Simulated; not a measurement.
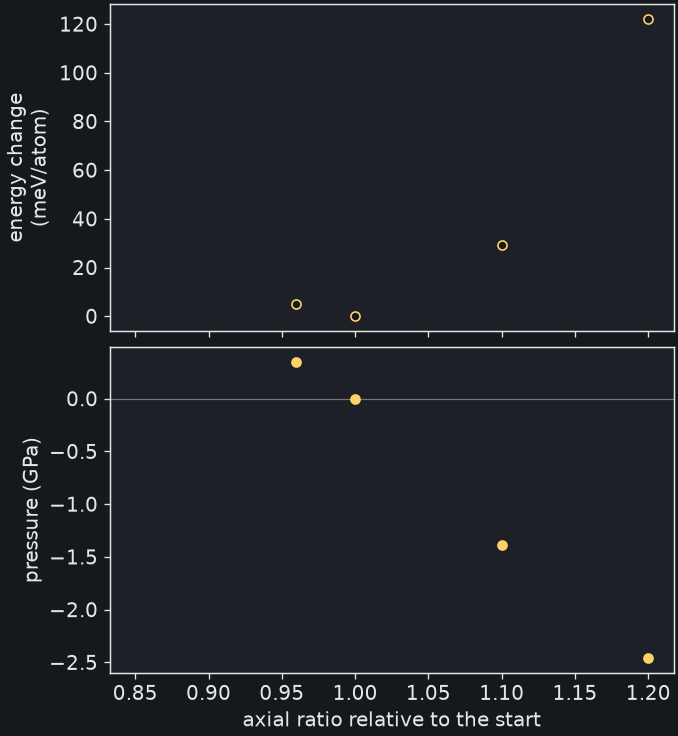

The picture above shows the energy change and pressure against relative axial ratio for MoS₂, space group P-3m1 (No. 164).

Structure:
```xyz
3
Lattice="3.2262 0.0000 0.0000 -1.6131 2.7940 0.0000 0.0000 0.0000 6.2738" Properties=species:S:1:pos:R:3 pbc="T T T"
Mo    0.0000    0.0000    3.1369
S     0.0000    1.8627    1.5897
S     1.6131    0.9313    4.6840
```

Computed with an electronic-structure code: deformation of a crystal at fixed volume, lengths along the axis scaled against those across it, fractional coordinates fixed, by plane-wave density functional theory with PAW datasets, free energies less that of the undisturbed cell, pressure positive in compression; scalar-relativistic. Level: r2SCAN, no spin polarisation.

| setting | value |
| --- | --- |
| wave cutoff | 500 eV |
| k mesh | 18×18×8 |
| occupations | Gaussian |
| smearing width | 0.15 eV |
| k shift | (0, 0, 0) (mesh steps) |
| start | relaxed |
| path | axial |
| axis direction | (0, 0, 1) (Cartesian unit vector) |

The points at relative axial ratio 0.85 and 0.92 are left out of the plot. What values does the calculation give there?

```tsv
axial ratio relative to the start	energy change (meV/atom)	pressure (GPa)
0.85	79	0.611
0.92	21	0.572
```

Keep in mind: the atomic fractions, and in a volume scan the shape, are frozen while scaling, which makes layered, chain and framework solids too stiff.

Run times: 6 of the runs behind this (r2SCAN single point; inputs of 3 atoms) took 51 to 71 s of wall time each (median 57 s), on one thread of Intel Xeon at 2.5 GHz (Skylake/Cascade Lake). Launch command: `dft run input.yaml --threads 1 --pin off --max-ram 2560MiB --backend cpu --events-out ev --progress --plain --runs-dir out`. The hosts were shared, so the times are rough. The program was a development build.
